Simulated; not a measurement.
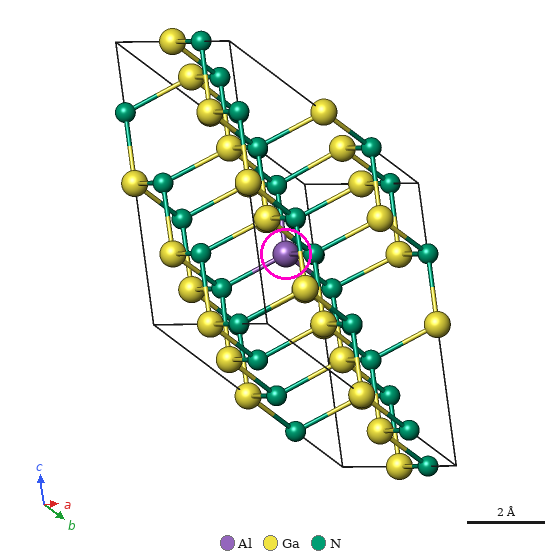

The crystal in a ball-and-stick representation, seen from a general direction. The parallelepiped is the supercell. The host is GaN, in a cell of 32 sites, and the cell carries a charge of +1. A ring marks the defect's site.

Identify the point defect.

Aluminium on a gallium site (a substitutional impurity). It is bonded to four N in a tetrahedral arrangement at about 1.9 Å.

Level of theory and settings: DFT PBE, scalar-relativistic, plane waves, PAW, a kinetic-energy cutoff of 420 eV, k-points on a 2×2×2 grid, Gaussian smearing of 0.01 eV, collinear spins.

Is there a net spin in the supercell?

Yes, a net moment of 1.0 μB per cell in this solution, though bands are partly filled on the k-mesh, so it needn't be a moment of the defect.

The atoms were relaxed in the host's cell with DFT PBE, scalar-relativistic, plane waves, PAW.

Time and hardware: a run of the PBE relaxation behind this (32 atoms in its input) took 40 s (wall time) on 4 threads of Arm Neoverse V2, with a peak memory of 1.5 GiB. The machine was shared, so the time is rough. The program was a development build.
